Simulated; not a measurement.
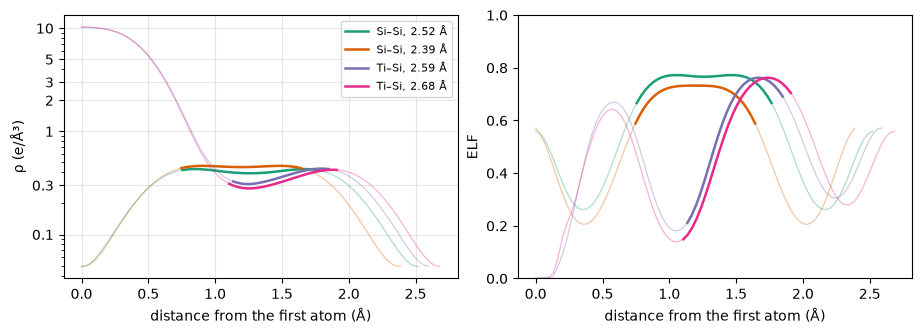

*TiSi$_{2}$. Valence pseudo-density and electron localisation function along straight lines between neighbouring atoms. Thin, pale parts lie inside the atomic spheres.*

Space group Cmcm; a cell that goes back to a database of computed crystals (as listed there, or changed since), not necessarily the ambient phase.

All numbers below come from an electronic-structure code, Kohn-Sham DFT of a periodic cell, PBE, built-in PAW.

In a PAW calculation such maps are meaningful between the atoms, not at the nuclei.

```
CELL_PARAMETERS angstrom
3.56551 0.00000 0.00000
0.00000 13.65375 0.00000
0.00000 0.00000 3.56517
ATOMIC_POSITIONS crystal
Ti 0.00000 0.89688 0.75000
Ti 0.50000 0.39688 0.75000
Ti 0.00000 0.10312 0.25000
Ti 0.50000 0.60312 0.25000
Si 0.00000 0.24969 0.75000
Si 0.50000 0.74969 0.75000
Si 0.00000 0.75031 0.25000
Si 0.50000 0.25031 0.25000
Si 0.00000 0.55825 0.75000
Si 0.50000 0.05825 0.75000
Si 0.00000 0.44175 0.25000
Si 0.50000 0.94175 0.25000
```

What can be read from the curves?

Si–Si (2.52 Å): ρ is about 0.39 e/Å³ halfway; the ELF peaks at about 0.75 between the atoms.
Si–Si (2.39 Å): ρ at the midpoint is about 0.45 e/Å³; the ELF peaks at about 0.75 between the atoms.
Ti–Si (2.59 Å): ρ at the midpoint is about 0.31 e/Å³; the ELF peaks at about 0.75 in the valence shell of Si, 0.9 Å from its nucleus, and is about 0.45 at the midpoint.
Ti–Si (2.68 Å): ρ is about 0.29 e/Å³ halfway; the ELF peaks at about 0.75 in the valence shell of Si, 0.9 Å from its nucleus, and is about 0.45 at the midpoint.

Timing: the PBE band structure behind this (6 atoms in its input) took 17 s on 2 threads of Arm Neoverse V1, with a peak memory of 0.56 GiB. The command was `dft run input.yaml --threads 2 --pin off --max-ram 5632MiB --backend cpu --events-out ev --progress --plain --runs-dir out`. The host was shared, and the program was a development build.
